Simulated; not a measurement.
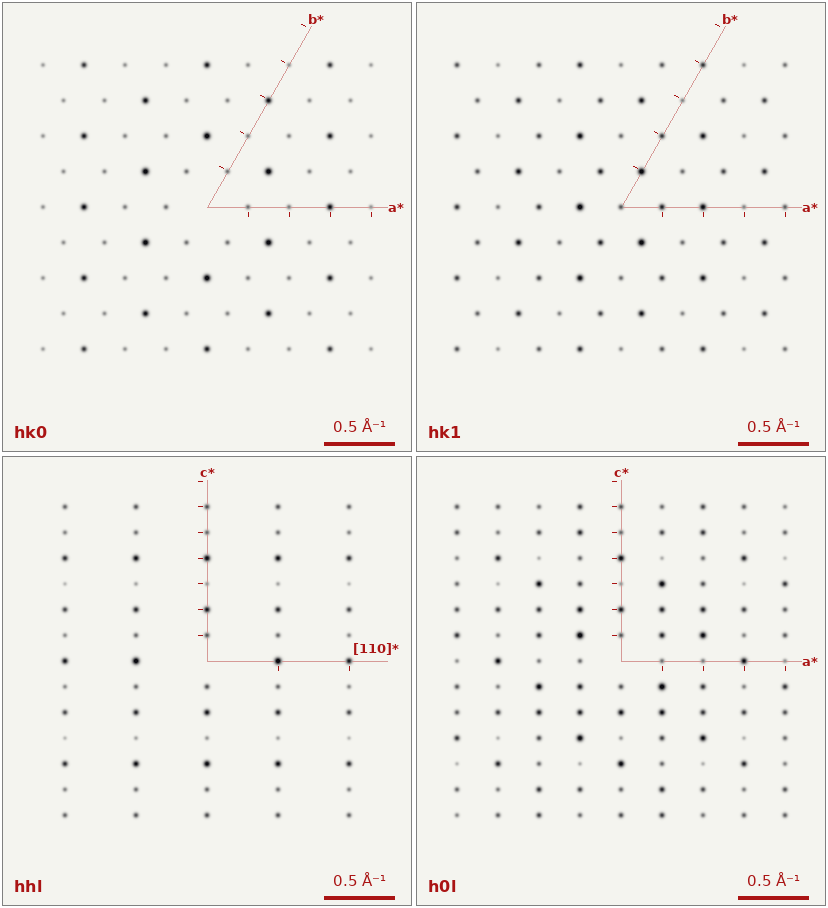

Simulated precession-type sections (X-rays; kinematic intensities, B = 0.5 Å²). The ticks mark integer indices of the conventional cell.

The compound is NiTe2. Structure: the geometry relaxed with DFT, PAW plane waves, pbe, spin-orbit.

What cell do the layers give?

Answer. a* = 0.297, b* = 0.297, c* = 0.186 Å⁻¹, γ* = 60°; the cell is trigonal with a = 3.89 Å, c = 5.38 Å (hexagonal axes).

Which reflection conditions do the layers show?

Answer. Reflections are present only under these conditions. hkl: no condition; hk0: no condition; h0l: no condition; hhl: no condition; 00l: no condition. The lattice is primitive (P).

Which space groups fit?

Answer. The intensities have Laue symmetry -3m (the hk0 layer shows 6mm, hk1 shows 3m). With these conditions the candidates are P321 (No. 150), P3m1 (No. 156), P-3m1 (No. 164). Diffraction geometry alone does not choose among them; the structure has P-3m1.

Run time: the run behind this (3 atoms in its input) needed 2.5 min of wall time on 2 threads of Arm Neoverse V1. The host was shared with other jobs. The program was a development build.
